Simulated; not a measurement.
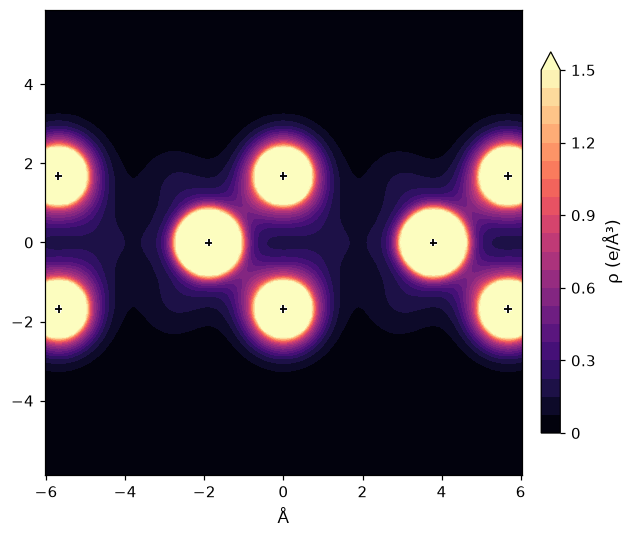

The valence pseudo-density on a plane through atoms (crosses mark nuclei in the plane).

The calculation used DFT PBE+D3(BJ), scalar-relativistic, plane waves, PAW.

Candidates:
A. WS₂ (slab), a = 3.15 Å, b = 3.15 Å, c = 32.29 Å, α = 90.00°, β = 90.00°, γ = 120.00°. 
B. MoSe₂ (slab), a = 6.57 Å, b = 6.57 Å, c = 23.68 Å, α = 90.00°, β = 90.00°, γ = 120.00°. Computed without spin polarisation.
C. Mo (slab), a = 5.42 Å, b = 5.42 Å, c = 22.55 Å, α = 90.00°, β = 90.00°, γ = 109.47°. Not relaxed (largest force component 1.4 eV/Å); computed without spin polarisation.

**Which system is this?**

Candidate B: MoSe₂ on the (110) plane of the calculation cell, a cut from vacuum to vacuum, which holds Se and Mo. Mo–Se (2.53 Å): ρ at the midpoint is about 0.53 e/Å³.

Cost: 3 timed runs behind this (inputs of 9 to 12 atoms) took 8.9 to 17 s of wall time each, on 2 to 4 threads of AMD EPYC 7R43 (Zen 3) or Intel Xeon 6975P-C (Granite Rapids). The hosts were shared, so the times are rough. The program was a development build.
